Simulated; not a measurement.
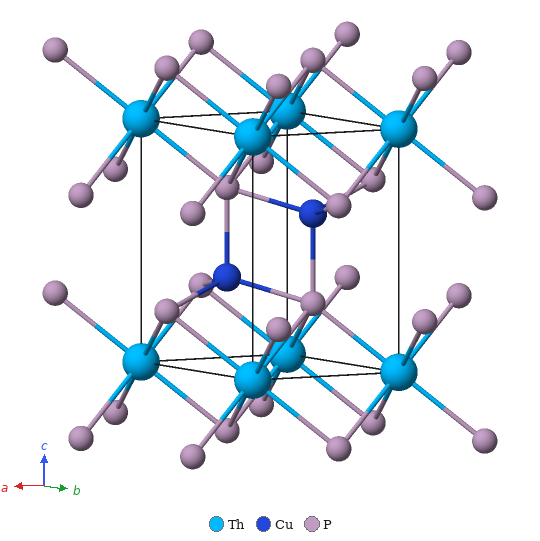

ThCu2P2, space group P-3m1 (No. 164), a = 3.992 Å, b = 3.992 Å, c = 6.457 Å, α = 90.00°, β = 90.00°, γ = 120.00°

| site | Wyckoff | x | y | z |
| --- | --- | --- | --- | --- |
| Th | 1a | 0.0000 | 0.0000 | 0.0000 |
| Cu | 2d | 0.3333 | 0.6667 | 0.6383 |
| P | 2d | 0.3333 | 0.6667 | 0.2685 |

Source: coordinates from a relaxation at fixed volume with DFT PBE, scalar-relativistic, plane waves, PAW.

Q: How is the cell volume shared among the sites in a plain Voronoi partition?

A:
```json
{"site": "Th", "faces above 1 % of the sphere": "12", "volume (Å³)": "21.39", "solid angle by neighbour (%)": "P 70 Cu 28 Th 2"}
{"site": "Cu", "faces above 1 % of the sphere": "10", "volume (Å³)": "17.69", "solid angle by neighbour (%)": "P 65 Cu 21 Th 14"}
{"site": "P", "faces above 1 % of the sphere": "7", "volume (Å³)": "16.18", "solid angle by neighbour (%)": "Cu 65 Th 35"}
```

Weighted by multiplicity the volumes add up to the cell volume, 89.1 Å³.

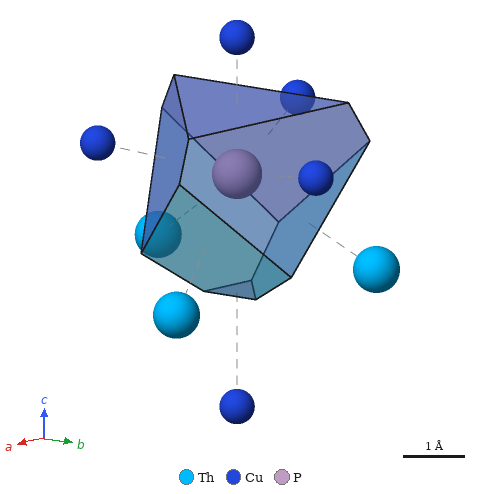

The computed Voronoi cell of P, with the neighbours that bound it.

Timing: a run of the PBE fixed-volume relaxation behind this (5 atoms in its input) took 7.6 s of wall time on 4 threads of Arm Neoverse V2. The command was `dft run input.yaml --threads 4 --pin off --max-ram 6144MiB --backend cpu --events-out ev --progress --plain --runs-dir out`. The host was shared, so the time is rough. The program was a development build.
